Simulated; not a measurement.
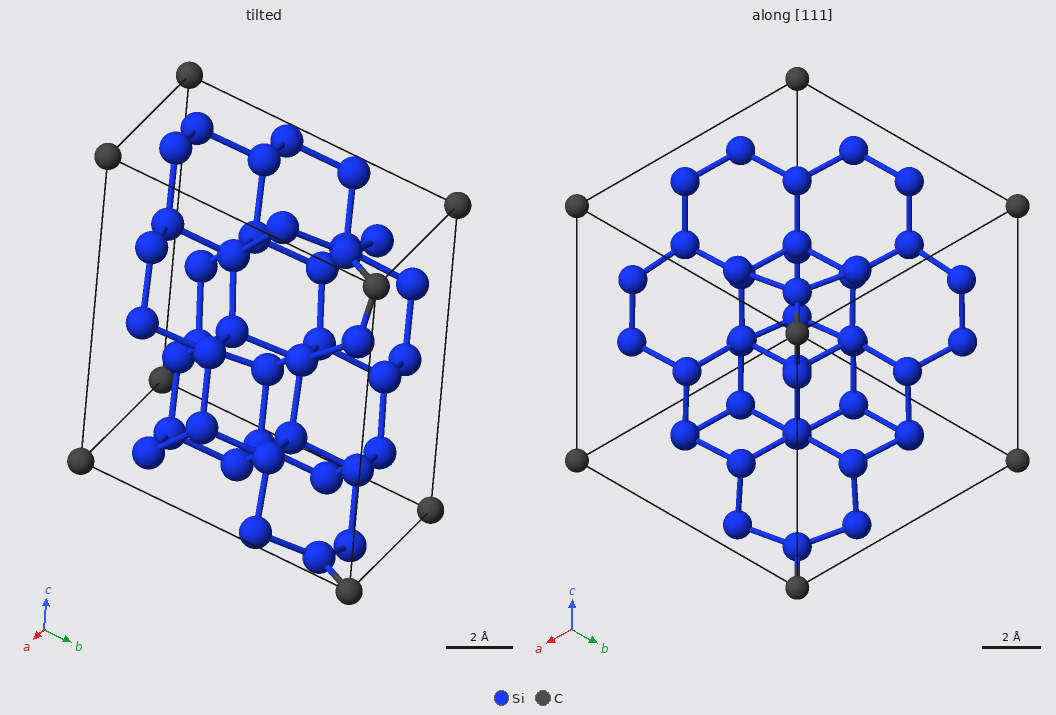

Ball-and-stick drawing of the structure, looking slightly off an axis and along [111]. The wireframe shows the simulation cell.

Summary of the structure:

- Chemical formula Si32C.
- Content of the cell: 32 Si, 1 C (Z = 1).
- C is surrounded by three Si at about 1.8 Å.
- The bonds build a three-dimensional framework.

It goes back to a structure listed in the Materials Project, repeated into a supercell with a point defect put in. The atoms were relaxed in a fixed cell with DFT PBEsol, scalar-relativistic, plane waves, PAW.

Time and hardware: the PBEsol relaxation behind this (33 atoms in its input) took 6 min (wall time) on 4 threads of Intel Xeon 6975P-C (Granite Rapids), with a peak memory of 2 GiB. The host was shared, and the program was a development build.
